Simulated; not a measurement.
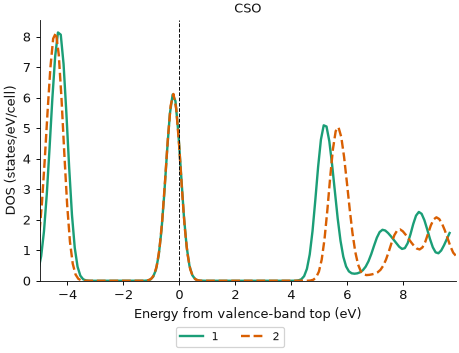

Total densities of states of CSO, space group R3m (No. 160), 3 atoms in the primitive cell (a = 6.588 Å, c = 6.071 Å (hexagonal axes)), by two methods on the same cell. The DOS curves are built from the levels of the k mesh with Gaussians 0.55 eV wide, which also blur the band edges; ripples of that width can come from the mesh. Each is counted from its own valence-band top.

Question: Which curve is which? The methods: PBEsol, r2SCAN.

Answer: 1 is PBEsol; 2 is r2SCAN. PBEsol gives a gap of 4.89 eV and r2SCAN gives a gap of 5.35 eV.

Settings. PBEsol: built-in PAW, no spin polarisation, no spin-orbit coupling, 7×7×7 k mesh, 420 eV cutoff, Fermi-Dirac smearing of 0.05 eV. r2SCAN: built-in PAW, no spin polarisation, no spin-orbit coupling, 7×7×7 k mesh, 500 eV cutoff, Fermi-Dirac smearing of 0.05 eV.

Gaps are the smallest over all k points computed. The PAW data sets were made with another functional. LDA, GGA and most meta-GGA functionals understate gaps. The cell comes from a database of computed structures, and whether it is the stable form of this composition wasn't checked.

Wall time of the runs with 3 atoms in the input: PBEsol band structure, 6 s on 2 threads of AMD EPYC 7R13 (Zen 3); r2SCAN band structure, 12 s on 2 threads of Arm Neoverse V2. This isn't a like-for-like benchmark. The hosts were shared, and the program was a development build.
